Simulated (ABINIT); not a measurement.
# Gd2O3 (P-3m1) in ABINIT: single point with PBE

Aim: the single point of Gd2O3 with PBE.

Program: ABINIT 10.8.3 (patched build). These are calculated values, not measurements. Logs are shortened: lines on timing, memory, paths and dates and some standing lists are left out, and cuts for length are marked. The log counts tension as positive stress, the text compression.

## Step 1: The structure

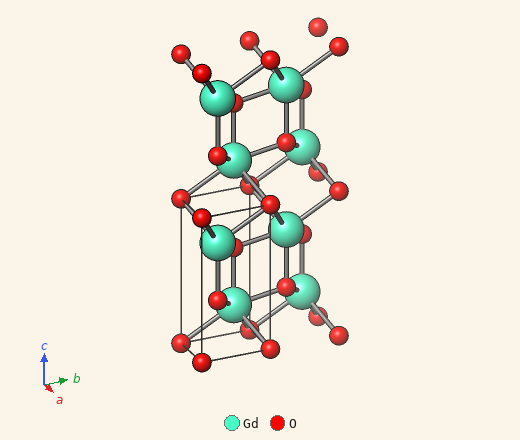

The structure, seen slightly off an axis (gadolinium teal, oxygen red).

The cell comes from a database or a generator and needn't be the stable form of this composition.

## Step 2: Single point, PBE, collinear spin, ferromagnetic start

Input file run.abi:

```
# Pseudopotentials
pp_dirpath "./"
pseudos "Gd.GGA_PBE-JTH.xml, O.GGA_PBE-JTH.xml"

# Structure
acell 3*1.0
rprim
     7.0458928325     0.0000000000     0.0000000000
    -3.5229464162     6.1019221854     0.0000000000
     0.0000000000     0.0000000000    11.1382890997
ntypat 2
znucl 64 8
natom 5
typat 1 1 2 2 2
xred
     0.3333333333     0.6666666667     0.2478767500
     0.6666666667     0.3333333333     0.7521232500
     0.3333333333     0.6666666667     0.6456891300
     0.6666666667     0.3333333333     0.3543108700
     0.0000000000     0.0000000000     0.0000000000

# Plane-wave basis
ecut 23.0
pawecutdg 45.0
pawxcdev 0

# k points
kptopt 1
ngkpt 8 8 5
nshiftk 1
shiftk 0.0 0.0 0.0

# Exchange and correlation
ixc 11

# Bands and occupations
nband 39
occopt 3
tsmear 0.00183747

# Spin
nsppol 2
spinat
     0.0000000000     0.0000000000     7.0000000000
     0.0000000000     0.0000000000     7.0000000000
     0.0000000000     0.0000000000     0.0000000000
     0.0000000000     0.0000000000     0.0000000000
     0.0000000000     0.0000000000     0.0000000000

# SCF cycle
nstep 100
tolvrs 1.0e-9

# Output
iomode 3
prtwf 0
prtden 0
prteig 0
prtebands 0
enunit 2
```

Potentials or basis: JTH PAW PBE v2.0.

The run is started by

```bash
$ abinit run.abi > log 2>&1
```

run.abo:

```text
.Version 10.8.3 of ABINIT
 Symmetries : space group P-3 m 1 (#164); Bravais hP (primitive hexag.)
================================================================================
 Values of the parameters that define the memory need of the present run
     intxc =       0    ionmov =       0      iscf =      17    lmnmax =      32
     lnmax =       8     mgfft =      50  mpssoang =       4    mqgrid =    3364
     natom =       5  nloc_mem =       2    nspden =       2   nspinor =       1
    nsppol =       2      nsym =      12    n1xccc =       1    ntypat =       2
    occopt =       3   xclevel =       2
       mpw =        2550          nfft =       51200          nkpt =          40
 PAW method is used; the additional fine FFT grid is defined by:
   mgfftf=        72    nfftf =    145800
================================================================================
================================================================================

--------------------------------------------------------------------------------
------------- Echo of variables that govern the present computation ------------
--------------------------------------------------------------------------------
 -outvars: echo values of preprocessed input variables --------
            acell      1.0000000000E+00  1.0000000000E+00  1.0000000000E+00 Bohr
              amu      1.57250000E+02  1.59994000E+01
             ecut      2.30000000E+01 Hartree
           enunit           2
              ixc          11
         kptrlatt        8    0    0      0    8    0      0    0    5
          kptrlen      5.56914455E+01
            natom           5
            nband          39
            ngfft          32      32      50
          ngfftdg          45      45      72
             nkpt          40
           nspden           2
           nsppol           2
            nstep         100
             nsym          12
           ntypat           2
           occopt           3
        pawecutdg      4.50000000E+01 Hartree
         pawxcdev           0
           prtden           0
        prtebands           0
           prteig           0
            prtwf           0
            rprim      7.0458928325E+00  0.0000000000E+00  0.0000000000E+00
                      -3.5229464162E+00  6.1019221854E+00  0.0000000000E+00
                       0.0000000000E+00  0.0000000000E+00  1.1138289100E+01
          spgroup         164
           spinat      0.0000000000E+00  0.0000000000E+00  7.0000000000E+00
                       0.0000000000E+00  0.0000000000E+00  7.0000000000E+00
                       0.0000000000E+00  0.0000000000E+00  0.0000000000E+00
                       0.0000000000E+00  0.0000000000E+00  0.0000000000E+00
                       0.0000000000E+00  0.0000000000E+00  0.0000000000E+00
           tolvrs      1.00000000E-09
           tsmear      1.83747000E-03 Hartree
            typat      1  1  2  2  2
           useylm           1
           xangst      1.7638937817E-11  2.1526654407E+00  1.4610174801E+00
                       1.8642629575E+00  1.0763327203E+00  4.4331112759E+00
                       1.7638937817E-11  2.1526654407E+00  3.8057748686E+00
                       1.8642629575E+00  1.0763327203E+00  2.0883538874E+00
                      -1.7247897161E-16 -5.9748468414E-17 -3.2718987275E-16
            xcart      3.3332761627E-11  4.0679481236E+00  2.7609229026E+00
                       3.5229464163E+00  2.0339740618E+00  8.3773661971E+00
                       3.3332761627E-11  4.0679481236E+00  7.1918721985E+00
                       3.5229464163E+00  2.0339740618E+00  3.9464169012E+00
                      -3.2593801882E-16 -1.1290824175E-16 -6.1829925067E-16
             xred      3.3333333333E-01  6.6666666667E-01  2.4787675000E-01
                       6.6666666667E-01  3.3333333333E-01  7.5212325000E-01
                       3.3333333333E-01  6.6666666667E-01  6.4568913000E-01
                       6.6666666667E-01  3.3333333333E-01  3.5431087000E-01
                      -5.5511151231E-17 -1.8503717077E-17 -5.5511151231E-17
            znucl       64.00000    8.00000

================================================================================
[... 207 lines left out ...]
    1     -0.00000000000000     0.00000000000000    -0.20115143949948
    2     -0.00000000000000     0.00000000000000     0.20115143949948
    3      0.00000000000000    -0.00000000000000    -0.03305322575588
    4     -0.00000000000000     0.00000000000000     0.03305322575588
    5     -0.00000000000000     0.00000000000000    -0.00000000000000
 frms,max,avg= 7.4435133E-02 2.0115144E-01   0.000E+00  0.000E+00  0.000E+00 e/A
 length scales=  1.000000000000  1.000000000000  1.000000000000 bohr
              =  0.529177210544  0.529177210544  0.529177210544 angstroms
 Fermi (or HOMO) energy (hartree) =   0.15122   Average Vxc (hartree)=  -0.40144
 Magnetization (Bohr magneton)=  1.40000000E+01
 Total spin up =  3.40000000E+01   Total spin down =  2.00000000E+01
 Eigenvalues (hartree) for nkpt=  40  k points, SPIN UP:
 kpt#   1, nband= 39, wtk=  0.00313, kpt=  0.0000  0.0000  0.0000 (reduced coord)
  -1.47767   -1.47520   -0.68341   -0.64282   -0.64282   -0.63871   -0.63871   -0.63848
  -0.52053   -0.50910   -0.45964   -0.02742   -0.02742   -0.02742   -0.02532   -0.02532
  -0.01838    0.00768    0.00768    0.01156    0.02043    0.02043    0.02059    0.02447
   0.02466    0.02722    0.02722    0.02942    0.02942    0.03048    0.04361    0.08069
   0.08069    0.09146    0.23851    0.25831    0.25831    0.27823    0.33887
      occupation numbers for kpt#   1
   1.00000    1.00000    1.00000    1.00000    1.00000    1.00000    1.00000    1.00000
   1.00000    1.00000    1.00000    1.00000    1.00000    1.00000    1.00000    1.00000
   1.00000    1.00000    1.00000    1.00000    1.00000    1.00000    1.00000    1.00000
   1.00000    1.00000    1.00000    1.00000    1.00000    1.00000    1.00000    1.00000
   1.00000    1.00000    0.00000    0.00000    0.00000    0.00000    0.00000
 prteigrs : prtvol=0 or 1, do not print more k-points.

 Eigenvalues (hartree) for nkpt=  40  k points, SPIN DOWN:
 kpt#   1, nband= 39, wtk=  0.00313, kpt=  0.0000  0.0000  0.0000 (reduced coord)
  -1.36547   -1.36210   -0.62522   -0.56145   -0.56145   -0.55614   -0.55614   -0.55597
  -0.51347   -0.50695   -0.44103   -0.01604   -0.01604   -0.01492   -0.01420   -0.01420
   0.00050    0.05869    0.05869    0.07378    0.20184    0.20928    0.20928    0.21495
   0.21495    0.21590    0.21744    0.21769    0.21769    0.21831    0.21870    0.22402
   0.22402    0.22559    0.25859    0.29064    0.29064    0.31166    0.36824
      occupation numbers for kpt#   1
   1.00000    1.00000    1.00000    1.00000    1.00000    1.00000    1.00000    1.00000
   1.00000    1.00000    1.00000    1.00000    1.00000    1.00000    1.00000    1.00000
   1.00000    1.00000    1.00000    1.00000    0.00000    0.00000    0.00000    0.00000
   0.00000    0.00000    0.00000    0.00000    0.00000    0.00000    0.00000    0.00000
   0.00000    0.00000    0.00000    0.00000    0.00000    0.00000    0.00000
 prteigrs : prtvol=0 or 1, do not print more k-points.

 Fermi (or HOMO) energy (eV) =   4.11486   Average Vxc (eV)= -10.92361
 Eigenvalues (   eV  ) for nkpt=  40  k points, SPIN UP:
 kpt#   1, nband= 39, wtk=  0.00313, kpt=  0.0000  0.0000  0.0000 (reduced coord)
 -40.20953  -40.14235  -18.59654  -17.49209  -17.49209  -17.38009  -17.38009  -17.37387
 -14.16431  -13.85325  -12.50741   -0.74602   -0.74602   -0.74602   -0.68911   -0.68911
  -0.50020    0.20900    0.20900    0.31456    0.55595    0.55595    0.56041    0.66579
   0.67100    0.74062    0.74062    0.80058    0.80058    0.82950    1.18665    2.19571
   2.19571    2.48887    6.49031    7.02910    7.02910    7.57092    9.22114
 prteigrs : prtvol=0 or 1, do not print more k-points.

 Eigenvalues (   eV  ) for nkpt=  40  k points, SPIN DOWN:
 kpt#   1, nband= 39, wtk=  0.00313, kpt=  0.0000  0.0000  0.0000 (reduced coord)
 -37.15622  -37.06468  -17.01302  -15.27792  -15.27792  -15.13345  -15.13345  -15.12869
 -13.97213  -13.79490  -12.00097   -0.43655   -0.43655   -0.40608   -0.38647   -0.38647
   0.01348    1.59692    1.59692    2.00777    5.49224    5.69468    5.69468    5.84901
   5.84901    5.87486    5.91685    5.92372    5.92372    5.94046    5.95108    6.09582
   6.09582    6.13870    7.03648    7.90880    7.90880    8.48083   10.02029
 prteigrs : prtvol=0 or 1, do not print more k-points.

--- !EnergyTerms
iteration_state     : {dtset: 1, }
comment             : Components of total free energy in Hartree
kinetic             :  4.62017567885886E+01
hartree             :  5.86898603534164E+01
xc                  : -2.06353284151605E+01
Ewald energy        : -2.08465814019131E+02
psp_core            :  2.02958927453419E+01
local_psp           : -1.44993216258252E+02
PAW spherical_terms : -2.49720273114538E+01
internal            : -2.73878876116651E+02
'-kT*entropy'       : -3.00376045777950E-15
total_energy        : -2.73878876116651E+02
total_energy_eV     : -7.45262388262538E+03
...

--- !EnergyTermsDC
iteration_state     : {dtset: 1, }
comment             : '"Double-counting" decomposition of free energy'
band_energy         : -1.53378898986452E+01
Ewald energy        : -2.08465814019131E+02
psp_core            :  2.02958927453419E+01
xc_dc               : -5.24729644692613E+01
PAW spherical_terms : -1.78980997446423E+01
internal            : -2.73878875386338E+02
'-kT*entropy'       : -3.00376045777950E-15
total_energy_dc     : -2.73878875386338E+02
total_energy_dc_eV  : -7.45262386275255E+03
...

--- !EnergyTermsWithPAWCore
iteration_state     : {dtset: 1, }
comment             : 'Components of total free energy, including PAW core contributions'
Total energy        : -2.27694399736874E+04
Total energy DC     : -2.27694399729571E+04
Total energy (eV)   : -6.19588025728688E+05
Total energy DC (eV): -6.19588025708815E+05
...

 Cartesian components of stress tensor (hartree/bohr^3)
  sigma(1 1)= -1.74524259E-04  sigma(3 2)=  0.00000000E+00
  sigma(2 2)= -1.74524260E-04  sigma(3 1)=  0.00000000E+00
  sigma(3 3)= -1.54014752E-04  sigma(2 1)= -3.45853978E-13

-Cartesian components of stress tensor (GPa)         [Pressure=  4.9335E+00 GPa]
- sigma(1 1)= -5.13468096E+00  sigma(3 2)=  0.00000000E+00
- sigma(2 2)= -5.13468101E+00  sigma(3 1)=  0.00000000E+00
- sigma(3 3)= -4.53127043E+00  sigma(2 1)= -1.01753753E-08

== END DATASET(S) ==============================================================
================================================================================

 -outvars: echo values of variables after computation  --------
            acell      1.0000000000E+00  1.0000000000E+00  1.0000000000E+00 Bohr
           etotal     -2.7387887539E+02
            fcart     -6.1145300666E-29  1.7651127899E-28 -3.9117726928E-03
                      -3.6687180400E-28  7.0604511598E-28  3.9117726928E-03
                       1.1617607127E-27 -1.5886015109E-27 -6.4278290150E-04
                      -6.7259830733E-28  1.7651127900E-28  6.4278290150E-04
                      -6.1145300666E-29  5.2953383698E-28 -0.0000000000E+00
            rprim      7.0458928325E+00  0.0000000000E+00  0.0000000000E+00
                      -3.5229464162E+00  6.1019221854E+00  0.0000000000E+00
                       0.0000000000E+00  0.0000000000E+00  1.1138289100E+01
           strten     -1.7452425859E-04 -1.7452426015E-04 -1.5401475150E-04
                       0.0000000000E+00  0.0000000000E+00 -3.4585397782E-13
           xangst      1.7638937817E-11  2.1526654407E+00  1.4610174801E+00
                       1.8642629575E+00  1.0763327203E+00  4.4331112759E+00
                       1.7638937817E-11  2.1526654407E+00  3.8057748686E+00
                       1.8642629575E+00  1.0763327203E+00  2.0883538874E+00
                      -1.7247897161E-16 -5.9748468414E-17 -3.2718987275E-16
             xred      3.3333333333E-01  6.6666666667E-01  2.4787675000E-01
                       6.6666666667E-01  3.3333333333E-01  7.5212325000E-01
                       3.3333333333E-01  6.6666666667E-01  6.4568913000E-01
                       6.6666666667E-01  3.3333333333E-01  3.5431087000E-01
                      -5.5511151231E-17 -1.8503717077E-17 -5.5511151231E-17
 Calculation completed.
```

Wall time 27 min (1 thread of Intel Xeon Platinum 8259CL at 2.50GHz (Skylake/Cascade Lake), shared host); peak memory 0.38 GiB.

What came out:

| Property | Result |
| --- | --- |
| Free energy | -7452.6239 eV |
| Pressure | 4.9 GPa |
| Largest force | 0.201 eV/Å |
| Band gap on the k mesh | 3.00 eV, direct |
| Net moment | 14.00 μB per cell |
| Site moments | Gd +6.92; O +0.00 μB |
| Valence electrons inside the program's atomic spheres | Gd 15.53; O 4.60, 4.49 |

Forces on the atoms (eV/Å):
```
Gd   0.000  0.000 -0.201
Gd   0.000  0.000  0.201
O    0.000  0.000 -0.033
O    0.000  0.000  0.033
O    0.000  0.000  0.000
```

Caveat: spin-orbit coupling is left out, which moves the levels of the heavy elements; an odd mesh through Γ misses points on the zone boundary, where band edges often lie; without U or exact exchange the place of the open f shell is unreliable, which can spoil levels, moments and volumes. The state reached can hang on the start; a lower one may exist.

## Step 3: The reference run

An earlier run on the cell as given: functional PBE; potentials or basis JTH PAW PBE v2.0; cutoff 626 eV; k mesh 8 × 8 × 5; occupations fermi-dirac, width 0.05 eV; collinear spin, ferromagnetic start; starting moments [7.0, 7.0, 0.0, 0.0, 0.0] μB.

* Pressure: 4.9 GPa
* Largest force: 0.201 eV/Å
* Band gap on the k mesh: 3.00 eV, direct
* Net moment: 14.00 μB per cell
* Site moments: Gd +6.92; O +0.00 μB
* Valence electrons inside the program's atomic spheres: Gd 15.53; O 4.60, 4.49
